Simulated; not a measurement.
MoP4: several calculations on one system

### Relaxation

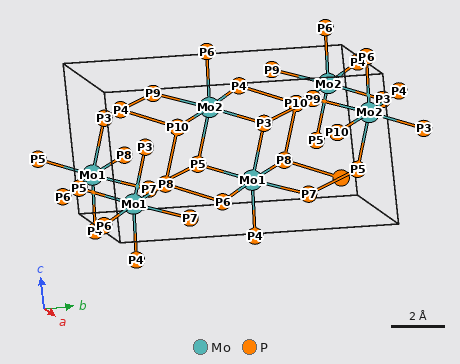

Starting structure of crystalline MoP4 (set up in C2/c) (coarse preliminary run). A ball-and-stick model of the conventional cell (2 times the calculation's cell), seen slightly off an axis. Lengths and directions refer to the drawn axes.

All numbers below come from DFT LDA, scalar-relativistic, plane waves, PAW.

Input file:
```yaml
crystal:
  lattice:
    - [2.6565, -5.5695, 0.0]
    - [2.6565, 5.5695, 0.0]
    - [-2.05152, 0.0, 5.44644]
  atoms:
    - { symbol: Mo, position: [0.93759, 0.06241, 0.25] }
    - { symbol: Mo, position: [0.06241, 0.93759, 0.75] }
    - { symbol: P, position: [0.18518, 0.36236, 0.67797] }
    - { symbol: P, position: [0.63764, 0.81482, 0.82203] }
    - { symbol: P, position: [0.81482, 0.63764, 0.32203] }
    - { symbol: P, position: [0.36236, 0.18518, 0.17797] }
    - { symbol: P, position: [0.05273, 0.49503, 0.18996] }
    - { symbol: P, position: [0.50497, 0.94727, 0.31004] }
    - { symbol: P, position: [0.94727, 0.50497, 0.81004] }
    - { symbol: P, position: [0.49503, 0.05273, 0.68996] }
basis:
  ecutwfc: 420
kpoints:
  mp_grid: { grid: [4, 4, 4] }
hamiltonian:
  xc: lda
scf:
  occupations: { method: gaussian, width: 0.1 }
output:
  forces: true
  stress: true
  eigenvalues: true
relax:
  adjacent_minimum: "off"
  f_tol: 0.05
  max_steps: 80
  cell: { stress_tol: 0.5 }
```

Run as
```bash
dft run input.yaml --threads 4 --pin off --max-ram 12288MiB --backend cpu --events-out ev --progress --plain --runs-dir out
```

Q: Predict the outcome.

A: The largest moves relative to the cell, 0.082 Å, are those of P3, P4, P5 and P6. P4 goes along [−1 2 −1]. By element the largest moves are P 0.082 Å, Mo 0.047 Å. The drawn cell changes as follows: a 5.313 → 5.268 Å (−0.8 %), b 11.139 → 11.052 Å (−0.8 %), c 5.820 → 5.754 Å (−1.1 %); the volume changes by −2.7 %. Near-neighbour distances that change, for instance: P3–P9 2.299 → 2.221 Å, P3–P4 2.250 → 2.185 Å, P7–P8 2.253 → 2.203 Å, P7–P9 2.230 → 2.205 Å. Bond angles that change, for instance: P3–Mo1–P4 166.2° → 160.4°, Mo1–P6–Mo2 85.0° → 82.0°, P3–Mo1–P5 95.0° → 98.0°. The space group stays C2/c (No. 15). After 3 accepted moves (4 points after the start) the energy has fallen by 26.6 meV per atom. Largest force component: 0.88 eV/Å at the start, 0.022 eV/Å at the end. The pressure goes from −2.91 to 0.05 GPa. The SCF was repeated once at an unchanged geometry on a basis and grid sized afresh for the cell, which shifted the energy by 0.1 meV per atom at most.

History of the run:

```json
{"step": "0", "E − E(0), meV/atom": "0.00", "largest force component, eV/Å": "0.8821", "pressure, GPa": "-2.91", "volume, Å³/atom": "16.116", "note": ""}
{"step": "1", "E − E(0), meV/atom": "-20.47", "largest force component, eV/Å": "0.6299", "pressure, GPa": "-1.94", "volume, Å³/atom": "15.819", "note": ""}
{"step": "2", "E − E(0), meV/atom": "-26.38", "largest force component, eV/Å": "0.0956", "pressure, GPa": "-0.32", "volume, Å³/atom": "15.704", "note": ""}
{"step": "3", "E − E(0), meV/atom": "-26.77", "largest force component, eV/Å": "0.0219", "pressure, GPa": "0.06", "volume, Å³/atom": "15.683", "note": ""}
{"step": "4", "E − E(0), meV/atom": "-26.65", "largest force component, eV/Å": "0.0219", "pressure, GPa": "0.05", "volume, Å³/atom": "15.683", "note": "same geometry, new basis"}
```

The end point in the same view:

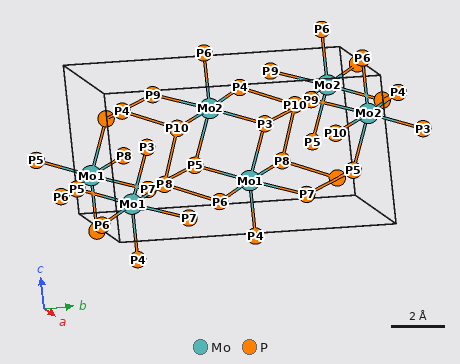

### Relaxation

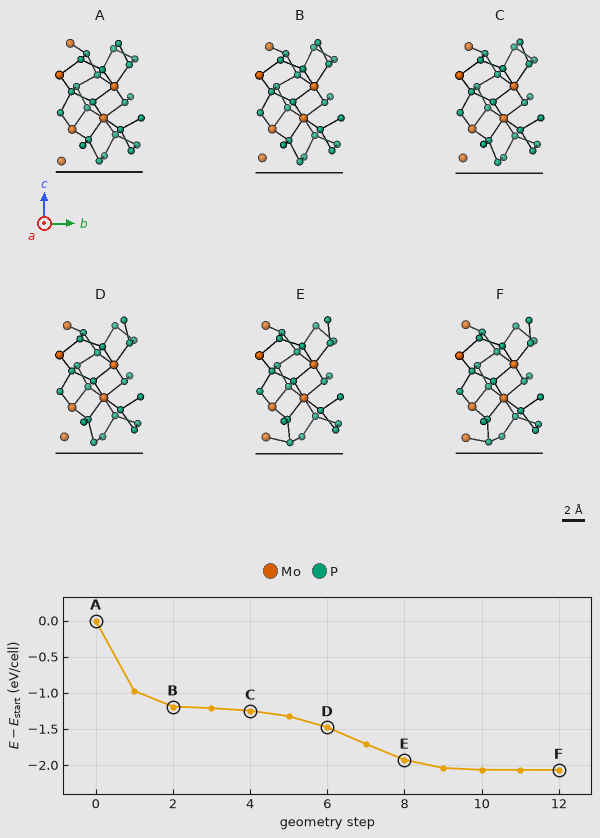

Frames of a relaxation of a slab of composition MoP4 (cut from the C2/c phase), marked on the history of the run. A ball-and-stick model of the cell of the calculation, outlined in the plane, without the vacuum (origin shifted), seen along the a axis.

Case: (0 2 1) slab, atoms relaxed. The slab is the (0 2 1) face of MoP4.

Theory: DFT PBE, scalar-relativistic, plane waves, PAW. Settings: plane-wave cutoff 420 eV; k-point mesh 7 × 5 × 1; occupations gaussian; smearing width 0.1 eV; no spin polarisation; dipole correction; atoms relaxed in a fixed cell; force threshold 0.02 eV/Å; at most 60 steps.

Q: Describe the path.

A: The largest moves relative to the layer's centre, 1.05 Å, are those of P atoms. By element the largest moves are P 1.05 Å, Mo 0.48 Å. The cell stays as it was. Near-neighbour distances that change, for instance: Mo–P 4.031 → 2.633 Å, Mo–Mo 3.214 → 3.015 Å, Mo–P 2.477 → 2.340 Å, Mo–P 2.396 → 2.307 Å. New bonds form, among them: Mo–P (4.03 → 2.63 Å). Among the angles between lasting bonds that change: P–P–Mo 112.7° → 92.3°, Mo–P–P 112.7° → 128.0°, P–P–P 95.0° → 107.8°. After 12 geometry steps the energy has fallen by 2.067 eV per cell of the calculation. The largest force component goes from 3 to 0.016 eV/Å. The run took 12 min on 4 threads of Intel(R) Xeon(R) Platinum 8375C CPU @ 2.90GHz (Ice Lake) (shared host), peak memory 4.1 GiB. From step 0 to 2: Mo atoms move most (0.30 Å), energy −1.189 eV per cell of the calculation. From step 2 to 4: P atoms move most (0.20 Å), energy −57.9 meV per cell of the calculation. From step 4 to 6: P atoms move most (0.39 Å), energy −0.230 eV per cell of the calculation. From step 6 to 8: P atoms move most (0.39 Å), energy −0.450 eV per cell of the calculation. From step 8 to 12: P atoms move most (0.19 Å), energy −0.141 eV per cell of the calculation.

```csv
step,"E − E(0), meV/atom","largest force component, eV/Å"
0,0.00,3.0027
1,-32.42,0.5598
2,-39.63,0.2223
3,-40.38,0.1043
4,-41.56,0.1831
5,-44.09,0.2982
6,-49.22,0.4313
7,-56.90,0.4694
8,-64.20,0.3450
9,-68.00,0.2832
10,-68.83,0.0534
11,-68.88,0.0330
12,-68.91,0.0164
```

### A change

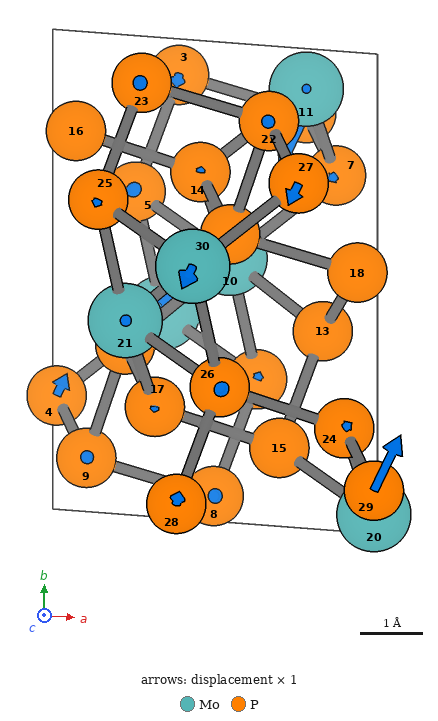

A (0 2 1) slab of MoP₄ as cut from the relaxed bulk. The blue arrows show how the atoms are displaced, at true length. The picture is a ball-and-stick view of the cell of the calculation, outlined in the plane, without the vacuum, seen along the c axis.

Method: DFT PBE, scalar-relativistic, plane waves, PAW. Set-up: plane-wave cutoff 420 eV; occupations gaussian; smearing width 0.1 eV; no spin polarisation. The k-mesh is chosen for each cell (7×5×9, 7×5×1).

### Describe the change and its computed effect.

The atoms of the slab are relaxed at the bulk's in-plane cell. The surface energy (mean of the two faces) falls from 1.94 to 1.54 J/m². The top spacing, between the MoP and P planes, goes from 0.48 to 0.33 Å (−31.7 %), the bottom one (MoP to P) from 0.48 to 0.33 Å (−31.7 %). The top plane rumples by 0.40 Å. The work function of the top face goes from 3.67 to 3.98 eV. The lattice vectors keep their values. The largest moves relative to the layer's centre, 1.05 Å, are those of P atoms. By element the largest moves are P 1.05 Å, Mo 0.48 Å. Some distances before and after: Mo–P 4.031 → 2.633 Å, Mo–P 2.477 → 2.340 to 2.508 Å, Mo–P 2.396 → 2.307 to 2.417 Å, Mo–P 2.456 → 2.416 to 2.525 Å. New contacts form: Mo–P (4.03 → 2.63 Å).
